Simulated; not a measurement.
## AgO: 5 runs along one coordinate

System: AgO (2 atoms in the cell).
Method: Kohn-Sham DFT of a periodic cell, PBE, built-in PAW, no spin polarisation.

The 5 runs differ only in the geometry, by an even scaling of the cell at fixed fractional positions. The structure derives from an entry of the Crystallography Open Database.

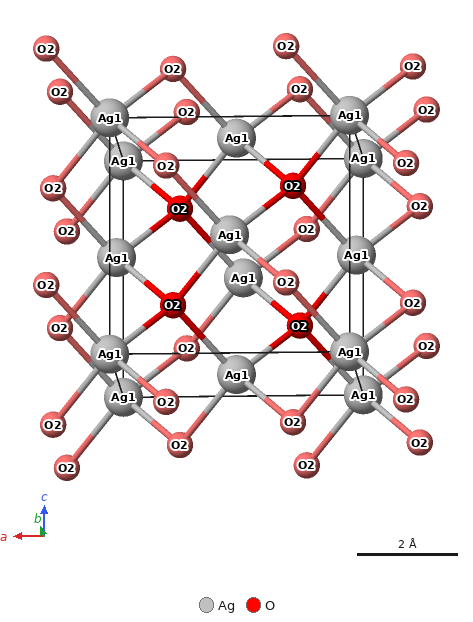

Figure 1. The structure of run 3 (ball-and-stick view of the cell 4 times as large as that of the calculation, set on its symmetry axes, seen at an oblique angle; neighbours outside the cell are drawn fainter; atoms are numbered from 1 in the order of the input).

## Input of run 3
```yaml
crystal:
  lattice:
    - [0.0, 2.4239474846, 2.4239474846]
    - [2.4239474846, 0.0, 2.4239474846]
    - [2.4239474846, 2.4239474846, 0.0]
  atoms:
    - { symbol: Ag, position: [0.0, 0.0, 0.0] }
    - { symbol: O, position: [0.75, 0.75, 0.75] }
hamiltonian:
  xc: pbe
  pseudopotentials: { kind: paw }
kpoints:
  mp_grid: { grid: [10, 10, 10] }
scf:
  occupations: { method: fermi_dirac, width: 0.05 }
output:
  forces: true
  stress: true
  eigenvalues: true
```

Command:
```bash
dft run input.yaml --threads 1 --pin off --max-ram 2560MiB --backend cpu --events-out ev --progress --plain --runs-dir out
```

Lattice vectors (Å) and fractional positions of run 3:
```
   0.000000    2.423947    2.423947
   2.423947    0.000000    2.423947
   2.423947    2.423947    0.000000
Ag  0.000000  0.000000  0.000000
O   0.750000  0.750000  0.750000
```

Run 2 differs from it as follows:
```diff
-    - [0.0, 2.4239474846, 2.4239474846]
-    - [2.4239474846, 0.0, 2.4239474846]
-    - [2.4239474846, 2.4239474846, 0.0]
+    - [0.0, 2.37545547, 2.37545547]
+    - [2.37545547, 0.0, 2.37545547]
+    - [2.37545547, 2.37545547, 0.0]
```

## Results, with one run withheld

```tsv
run	volume per atom (Å³)	free energy per atom, from the lowest run given (meV)	pressure (GPa)
1	13.125	194.02	30.24
2	13.404	?	?
3	14.242	41.21	14.71
4	14.521	18.14	11.76
5	14.800	0.00	9.10
```

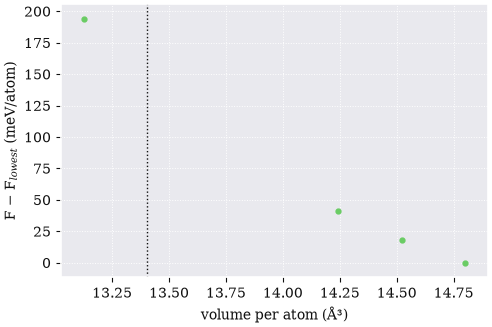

Figure 2. Free energy per atom of the runs given; the dotted line marks run 2.

Fit the runs given and predict run 2.

A quadratic polynomial in V^(−2/3) (the Birch–Murnaghan form), fitted to the 4 runs given, misses them by at most 0.02 meV per atom. With x = V^(−2/3) − 0.17096 Å⁻², it reads F = 50.332 + 12301 x + 4.6782e+05 x² (meV per atom). At run 2 it gives 145.65 meV per atom, and the run itself gives 145.29. The slope of the fit gives a pressure −dF/dV of 25.64 GPa there, and the run prints 25.71 GPa. The two needn't agree exactly: the fit is approximate, and the printed stress carries an error of its own. The fit has no minimum inside this range.

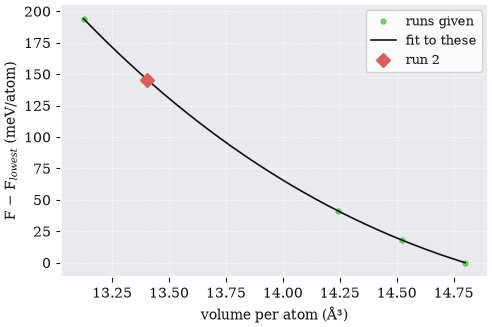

Figure 3. The fit and the withheld run.

## Output, shortened to warnings, some set-up lines, iterations and results (run 2)
```
Basis set: ecut = 420 eV, 531 PW (Γ), exchange–correlation on 48×48×48 points (8 copies of the dense FFT grid, shifted against one another)
Symmetry: 24 space group operations
k-points: 47 of 1000 (time reversal used)
Initial density: superposition of atomic densities (neutral atoms: chi_scale 0, normalization atom), corrected by the library's trained network
[...]
SCF iter   1: F=—  HF=-8154.728905 eV  |F-HF|=—  |Δ(HF+E_count)|=         —  Δρ=2.46e-3  dr2=1.02e-3  ethr=1.77e-3  ⟨swp⟩=5.4  Hψ=3520  notcnv=0
SCF iter   2: F=—  HF=-8154.730265 eV  |F-HF|=—  |Δ(HF+E_count)|=   1.36e-3  Δρ=8.08e-4  dr2=2.08e-4  ethr=4.07e-6  ⟨swp⟩=2.0  Hψ=1728  notcnv=0
SCF iter   3: F=—  HF=-8154.730265 eV  |F-HF|=—  |Δ(HF+E_count)|=   6.06e-7  Δρ=6.07e-4  dr2=9.32e-5  ethr=8.33e-7  ⟨swp⟩=2.6  Hψ=1185  notcnv=0
SCF iter   4: F=—  HF=-8154.730342 eV  |F-HF|=—  |Δ(HF+E_count)|=   7.69e-5  Δρ=3.28e-4  dr2=3.02e-5  ethr=3.73e-7  ⟨swp⟩=2.0  Hψ=1171  notcnv=0
SCF iter   5: F=—  HF=-8154.730335 eV  |F-HF|=—  |Δ(HF+E_count)|=   6.84e-6  Δρ=8.18e-5  dr2=1.50e-6  ethr=1.21e-7  ⟨swp⟩=2.3  Hψ=1129  notcnv=0
SCF iter   6: F=-8154.730335 eV  HF=-8154.730335 eV  |F-HF|=1.97e-8  |Δ(HF+E_count)|=   5.64e-8  Δρ=8.30e-6  dr2=1.20e-8  ethr=4.00e-10  ⟨swp⟩=3.0  Hψ=3322  notcnv=0
SCF 1 converged in 6 iterations: F = -8154.730335 eV  dr2 = 1.20e-8
SCF converged after 6 iterations
Free energy (F): -8154.730335 eV
Harris-Foulkes:  -8154.730335 eV  (|F-HF|=1.97e-8)
Internal energy: -8154.711673 eV  (E = F + TS)
E sigma→0 (E₀):  -8154.721004 eV
Entropy (-TS):   -0.018662 eV (-9.331 meV/atom)
Fermi energy:    12.103695 eV
--- Per-component energies (eV) ---
  E_band       = -299.801247
  E_kinetic    = 701.864252
  E_local      = -2909.796405  (includes V_loc(G=0)·N_el)
  E_nonlocal   = 130.191933
  E_hartree    = 1275.603982
  E_xc         = -257.740942
  E_vxc        = -327.910702  (∫ρ·V_xc dr)
  E_paw        = -4059.319804  (= ΣΔE_a)
  E_vpaw       = -445.361925  (= ΣTr[D̂ρ^β])
  E_aug_tail   = 0.002701  (compensation charges beyond the density's cutoff)
  E_ewald      = -3035.517391
  E_smearing   = -0.018662  (= −TS)
  E_closure    = -0.000000  (closes the sum)
  Σ components = -8154.730335   (vs F -8154.730335, Δ=0.00e0)
--- Forces (eV/Å), atoms counted from 1 ---
  atom   1  Ag     0.00000000    -0.00000000    -0.00000000
  atom   2  O     -0.00000000     0.00000000    -0.00000000
  max |Σ_I F_I| component: 9.25e-17 eV/Å
--- Stress (GPa, compression-positive) ---
       25.711004       0.000000      -0.000000
       -0.000000      25.711004      -0.000000
       -0.000000      -0.000000      25.711004
  P = ⅓ Tr σ = 25.7110 GPa (257.110 kbar)
```

Notes: The cell holds an odd number of electrons but the run has no spin polarisation.

Run times: 5 timed runs behind this (PBE single point; inputs of 2 atoms) took 1.9 to 3.6 s of wall time each (median 2.5 s), on one thread of Intel Xeon at 2.3 GHz. The hosts were shared with other jobs. The program was a development build.
